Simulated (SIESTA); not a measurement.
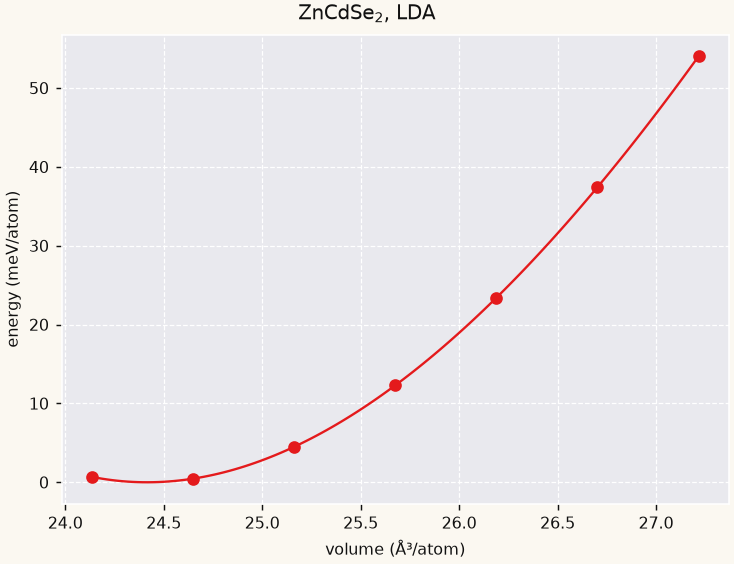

Computed with SIESTA 5.4.2: DFT in numerical atomic orbitals with pseudopotentials, no spin polarisation; energies at scaled volumes of the given cell, shape and fractions fixed, counted from the fit's minimum, third-order Birch-Murnaghan fit. Level: LDA.

k mesh 7×7×5; occupations Fermi–Dirac; smearing width 0.05 eV; potentials PseudoDojo 0.4 standard, converted to PSML, two zetas on semicore shells; program settings basis DZP, mesh cutoff 800 Ry.

Cell as given: a = 4.150 Å, b = 4.150 Å, c = 5.962 Å, α = 90.00°, β = 90.00°, γ = 90.00°; 4 atoms.

Energy against volume for ZnCdSe₂, space group P-4m2 (No. 115).

A third-order Birch–Murnaghan fit gives V0 = 24.41 Å³/atom, B0 = 66.9 GPa and B′ = 5.0. The energy is 0.69 meV/atom at volume 24.14 Å³/atom and 54.01 meV/atom at 27.22 Å³/atom; the lowest computed point is at volume 24.65 Å³/atom (0.46 meV/atom), and no other minimum shows.

Caveats: mulliken charges of long orbitals; short basis over semicore shells; valence orbitals made in semicore potential; the atomic fractions, and in a volume scan the shape, are frozen while scaling, which makes layered, chain and framework solids too stiff.

Time and hardware: the LDA equation of state behind this (4 atoms in its input) needed 7.2 min of wall time on one thread of Arm Neoverse V1. The host was shared with other jobs, which can slow a run.
